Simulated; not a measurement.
Band-structure calculation of ZnCdS$_{2}$ (part 2 of 2)

The same run, continued: ZnCdS$_{2}$ (P3m1, 4 atoms in the cell); DFT, HSE06, plane waves, PAW, no spin polarisation; cutoff 420 eV, 6×6×4 k-mesh, fixed occupations. The structure derives from a Materials Project entry. The geometry comes from this level: r2SCAN (a point of a series of strains). It belongs to a series of runs on one base structure; here: biaxial_xy strain -2.2%.

Geometry of the input (Å; fractional positions):
```
3.8793  0.0000  0.0000
-1.9396  3.3595  0.0000
0.0000  0.0000  6.5768
Zn 0.0000  0.0000  1.0007
Cd 0.3333  0.6667  0.5105
S  0.3333  0.6667  0.8904
S  0.0000  0.0000  0.3503
```

## Output, continued
```
  k-point 2: bands = ["-100.0975", "-59.8352", "-59.8352", "-59.8208", "-7.7328", "-7.3212", "-2.6486", "-2.6486", "-2.5836", "-2.2086", "-2.2086", "-1.7025", "-1.7025", "-1.6470", "-1.3598", "-1.3598", "3.0824", "3.1900", "5.5009", "5.5009", "6.1716", "6.1716", "10.4798", "11.1142", "12.9369", "14.0637", "14.0637"]
  k-point 23: bands = ["-100.0975", "-59.8361", "-59.8357", "-59.8207", "-6.9715", "-6.9116", "-2.5519", "-2.3233", "-2.2988", "-2.2184", "-1.9194", "-1.5851", "-1.4296", "-1.3824", "-1.2135", "-1.0280", "1.1776", "1.8212", "2.8884", "3.6049", "4.7093", "4.8315", "11.6908", "11.8373", "12.9378", "13.7481", "14.3446"]
```

## File bands.tsv
```
# k_distance	band_0	band_1	band_2	band_3	band_4	band_5	band_6	band_7	band_8	band_9	band_10	band_11	band_12	band_13	band_14	band_15	band_16	band_17	band_18	band_19	band_20	band_21	band_22	band_23	band_24	band_25	band_26
# fermi_ev = 6.423660
# lock_threshold_ev = 1e-6
# [0, 0, 0] at k_distance = 0.000000
# [0.5, 0, 0] at k_distance = 0.935123
# [0.3333333333, 0.3333333333, 0] at k_distance = 1.475017
# [0, 0, 0.5] at k_distance = 2.655743
# [0.5, 0, 0.5] at k_distance = 3.590866
# [0.3333333333, 0.3333333333, 0.5] at k_distance = 4.130760
# levels_relative_to = fermi_ev
# free_energy_ev = -13385.409440
# largest_residual_norms_ev = 2.810e-4 7.247e-5 7.586e-5 5.850e-5 2.847e-4 3.150e-4 1.876e-3 1.878e-3 1.748e-3 1.785e-3 1.818e-3 1.830e-3 2.185e-3 2.539e-3 2.022e-3 2.024e-3 7.336e-4 7.543e-4 6.861e-4 7.124e-4 7.461e-4 7.843e-4 1.261e-3 1.140e-3 7.683e-4 9.720e-4 1.275e-3
0.000000	-106.521210	-66.258851	-66.258851	-66.244492	-14.357002	-13.518782	-9.072160	-9.072160	-8.900849	-8.628018	-8.628018	-8.128589	-8.128589	-7.782809	-7.782809	-7.728616	-5.661415	-1.134563	-1.134563	-0.399359	0.000000	0.000000	2.535389	4.302626	7.344991	7.476694	7.476694
0.935123	-106.521159	-66.259824	-66.259067	-66.244340	-13.575109	-13.303777	-8.918706	-8.893708	-8.658719	-8.529462	-8.484525	-7.976004	-7.958282	-7.748570	-7.703714	-7.560060	-5.271295	-4.194232	-3.489709	-2.449286	-1.927498	-0.870228	4.630646	5.140625	5.772071	7.916955	8.003809
1.475017	-106.521191	-66.259732	-66.259346	-66.244336	-13.413847	-13.341401	-8.986418	-8.692082	-8.684677	-8.644297	-8.375922	-7.972228	-7.855132	-7.798312	-7.669603	-7.458968	-4.837800	-4.108205	-4.052343	-2.601925	-2.473548	-2.122536	4.900118	6.638589	6.948962	8.137248	8.597408
2.655743	-106.521207	-66.258848	-66.258848	-66.244486	-14.156474	-13.744826	-9.072226	-9.072226	-9.007294	-8.632249	-8.632249	-8.126155	-8.126155	-8.070618	-7.783473	-7.783473	-3.341221	-3.233665	-0.922780	-0.922780	-0.252100	-0.252100	4.056137	4.690529	6.513205	7.640066	7.640066
3.590866	-106.521198	-66.259845	-66.259083	-66.244379	-13.494696	-13.364101	-8.929323	-8.911561	-8.712730	-8.528401	-8.449261	-7.993237	-7.939526	-7.752991	-7.721090	-7.578161	-5.480372	-4.804496	-2.089442	-2.024485	-1.848658	-1.330141	4.127937	4.450937	5.866950	6.827900	9.519996
4.130760	-106.521176	-66.259720	-66.259335	-66.244354	-13.395159	-13.335260	-8.975554	-8.746968	-8.722503	-8.642059	-8.343032	-8.008802	-7.853252	-7.806074	-7.637204	-7.451653	-5.246043	-4.602435	-3.535236	-2.818736	-1.714346	-1.592118	5.267115	5.413626	6.514135	7.324462	7.920946
```

## File rho_z.tsv
```
# z_ang	rho[e/angstrom^3]
# format = dft-planar-average/11
# lattice	3.879273600	0.000000000	0.000000000
# lattice	-1.939636800	3.359549486	0.000000000
# lattice	0.000000000	0.000000000	6.576845101
# sites	4
# site	30	0.000000000	-0.000000000	6.581382979
# site	48	-0.000000000	2.239699657	3.357745400
# site	16	-0.000000000	2.239699657	5.856347430
# site	16	0.000000000	-0.000000000	2.304001908
0.000000	1.400060e0
0.146152	1.147959e0
0.292304	6.985686e-1
0.438456	3.700433e-1
0.584608	2.086349e-1
0.730761	1.365386e-1
0.876913	1.042982e-1
1.023065	9.577601e-2
1.169217	1.035766e-1
1.315369	1.248198e-1
1.461521	1.584244e-1
1.607673	2.014450e-1
1.753825	2.460039e-1
1.899977	2.828309e-1
2.046130	3.089259e-1
2.192282	3.323155e-1
2.338434	3.656067e-1
2.484586	4.206743e-1
2.630738	5.179073e-1
2.776890	6.926253e-1
2.923042	9.668084e-1
3.069194	1.300984e0
3.215346	1.579163e0
3.361499	1.665438e0
3.507651	1.501048e0
3.653803	1.151158e0
3.799955	7.545170e-1
3.946107	4.320716e-1
4.092259	2.319721e-1
4.238411	1.345609e-1
4.384563	9.643835e-2
4.530716	8.714673e-2
4.676868	9.448495e-2
4.823020	1.146677e-1
4.969172	1.473479e-1
5.115324	1.909083e-1
5.261476	2.393835e-1
5.407628	2.832984e-1
5.553780	3.178374e-1
5.699932	3.495262e-1
5.846085	3.930025e-1
5.992237	4.632769e-1
6.138389	5.971149e-1
6.284541	8.627367e-1
6.430693	1.228294e0
```

## File v_z.tsv
```
# z_ang	v_es[eV]	v_tot[eV]
# format = dft-planar-average/11
# xc	hse06
# density_cutoff_ev	1680
# datasets	Zn=:simpson_from_first_knot:soft:fock:shift=0	Cd=:simpson_from_first_knot:soft:fock:shift=0	S=:simpson_from_first_knot:soft:fock:shift=0
# lattice	3.879273600	0.000000000	0.000000000
# lattice	-1.939636800	3.359549486	0.000000000
# lattice	0.000000000	0.000000000	6.576845101
# sites	4
# site	30	0.000000000	-0.000000000	6.581382979
# site	48	-0.000000000	2.239699657	3.357745400
# site	16	-0.000000000	2.239699657	5.856347430
# site	16	0.000000000	-0.000000000	2.304001908
0.000000	2.761557e-1	-9.444871e0
0.146152	1.739323e0	-7.481844e0
0.292304	3.182853e0	-5.337674e0
0.438456	4.721712e0	-2.948549e0
0.584608	6.360558e0	-4.094779e-1
0.730761	8.012831e0	1.989713e0
0.876913	9.444429e0	3.722342e0
1.023065	1.029463e1	4.605437e0
1.169217	1.059098e1	4.822249e0
1.315369	1.051103e1	4.520439e0
1.461521	9.900856e0	3.616691e0
1.607673	8.602684e0	1.869723e0
1.753825	6.856370e0	-3.849552e-1
1.899977	5.231872e0	-2.543412e0
2.046130	4.045107e0	-4.265802e0
2.192282	3.192889e0	-5.587885e0
2.338434	2.383977e0	-6.758673e0
2.484586	1.464328e0	-7.956104e0
2.630738	7.138409e-1	-8.900748e0
2.776890	5.446827e-1	-9.224104e0
2.923042	9.948918e-1	-8.913382e0
3.069194	1.619876e0	-8.335281e0
3.215346	2.029602e0	-7.833775e0
3.361499	2.329632e0	-7.269090e0
3.507651	2.791488e0	-6.371664e0
3.653803	3.481566e0	-5.075875e0
3.799955	4.382797e0	-3.463821e0
3.946107	5.481932e0	-1.583725e0
4.092259	6.770562e0	4.611001e-1
4.238411	8.126928e0	2.464844e0
4.384563	9.274597e0	3.766746e0
4.530716	9.977724e0	4.348341e0
4.676868	1.028274e1	4.666042e0
4.823020	1.021840e1	4.405992e0
4.969172	9.685085e0	3.440271e0
5.115324	8.483487e0	1.705811e0
5.261476	6.695268e0	-6.205597e-1
5.407628	4.830596e0	-3.005784e0
5.553780	3.348115e0	-5.053654e0
5.699932	2.036853e0	-6.901782e0
5.846085	6.085764e-1	-8.763033e0
5.992237	-7.034814e-1	-1.043779e1
6.138389	-1.601191e0	-1.158170e1
6.284541	-1.778520e0	-1.183749e1
6.430693	-1.062263e0	-1.105453e1
```

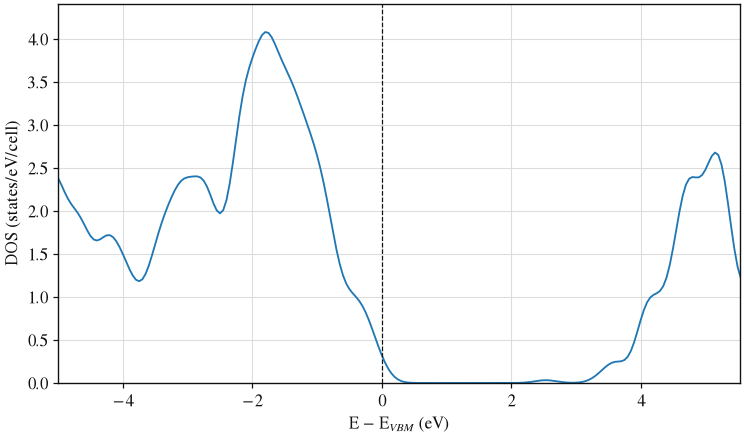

Density of states (the curve is built from the levels of the k mesh with Gaussians 0.4 eV wide, which also blur the band edges), with energies from the valence-band top. There is a gap of 2.54 eV on the k-point mesh. Small ripples come from the finite k-point mesh.

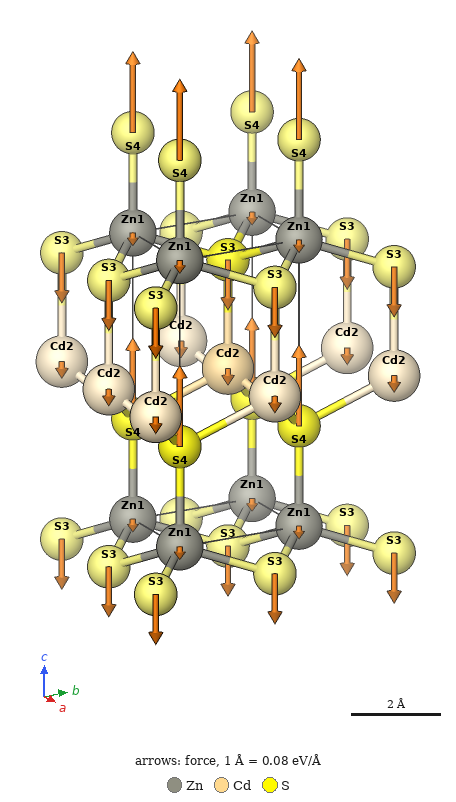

Forces on the atoms as orange arrows (ball-and-stick view of the cell of the calculation, seen slightly off an axis; neighbours outside the cell are drawn fainter; atoms are numbered from 1 in the order of the input). The largest act on S4 (0.15 eV/Å); S3 (0.09 eV/Å). The geometry is not a stationary point of this energy.

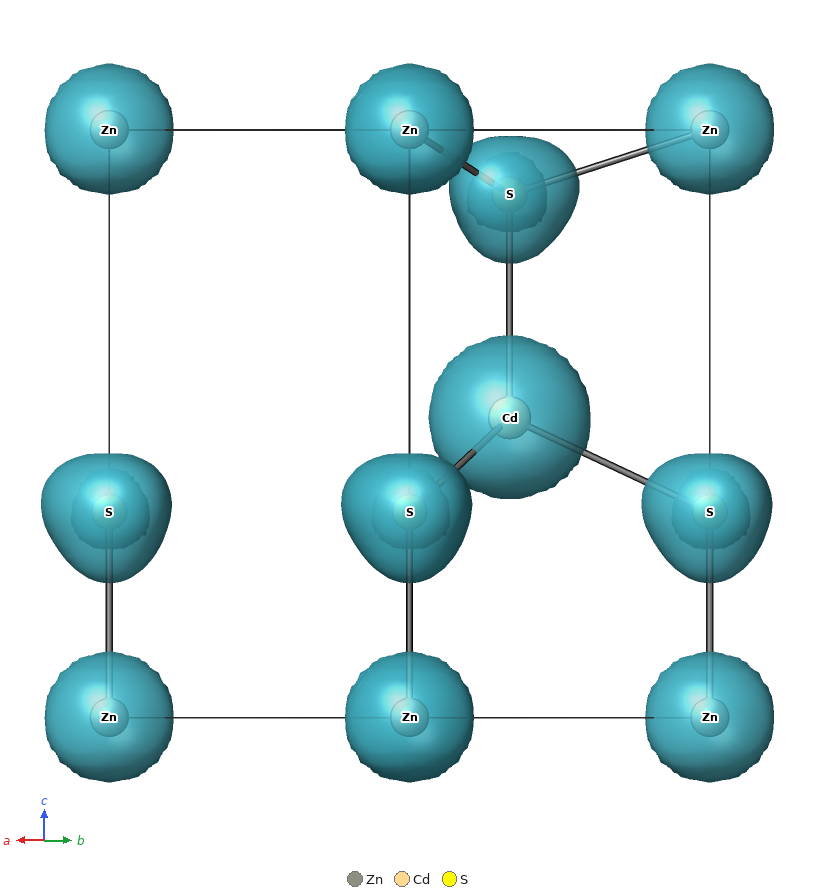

Isosurface of the valence charge density (pseudo) at 1 e/Å³ (cyan), seen along [110]. Sticks mark near contacts. The outline is the cell set on symmetry axes. At this value the density breaks into separate islands; it holds about 60 % of the electrons treated as valence (semicore included). It is pinched off along the Zn–S (2.30 Å), Cd–S (2.48 Å) and Zn–S (2.35 Å) contacts. On the grid the lowest density along these lines, outside the cores, is 0.52 e/Å³ (Zn–S, 2.30 Å), 0.46 e/Å³ (Cd–S, 2.48 Å) and 0.45 e/Å³ (Zn–S, 2.35 Å). In a PAW calculation such maps are meaningful between the atoms, not at the nuclei.

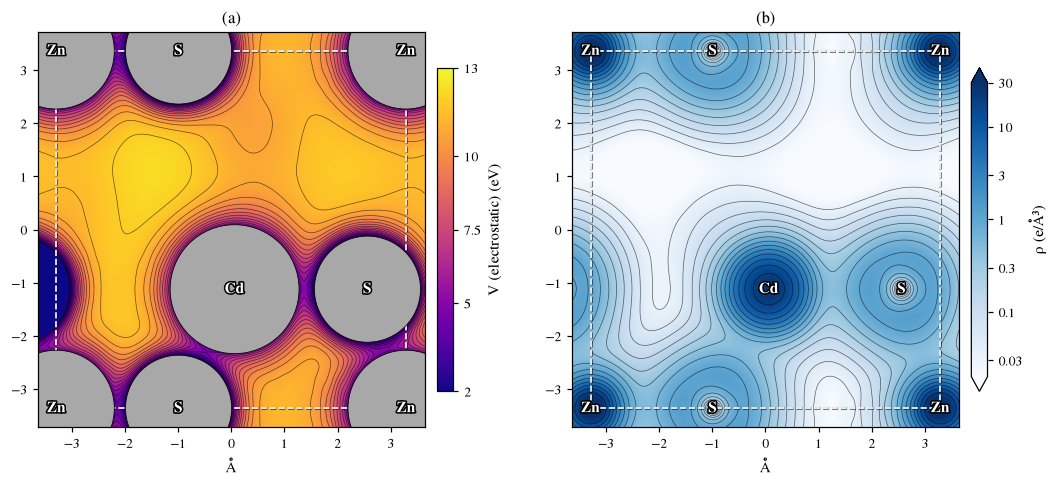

(a) electrostatic potential (local pseudopotential plus Hartree) felt by an electron; (b) valence electron density on the (110) plane of the conventional cell. Grey discs, where drawn, cover atomic cores. Atoms in the plane: Zn, Cd and S. Zn–S (2.30 Å): ρ is about 0.53 e/Å³ halfway. Cd–S (2.48 Å): ρ is about 0.46 e/Å³ halfway. Zn–S (2.35 Å): ρ is about 0.5 e/Å³ halfway. Away from the nuclei the density in this plane falls to 0.01 e/Å³ at its lowest. Outside the cores the potential energy rises away from the atoms and is highest about 2.3 Å from the nearest atoms; outside the discs it spans about 10 eV, and its zero is arbitrary.

## Results in brief

```tsv
quantity	value
outcome	converged
space group (tolerance 0.01 Å)	P3m1 (156)
electrons treated	44
free energy	−13385.4094 eV
Fermi energy	6.424 eV
gap on the k-point mesh	2.54 eV
pressure	3.85 GPa
largest force (length of the vector)	0.151 eV/Å
wall time	87 s (CPU time 5.3 min)
peak memory	2.6 GiB
```

## Remarks

The program warns: the exchange loop's threshold is looser than advised for the stress; the SCF threshold is looser than advised for the printed stress.

Hardware used: 4 threads of Arm Neoverse V1. The host was shared, and the program was a development build.
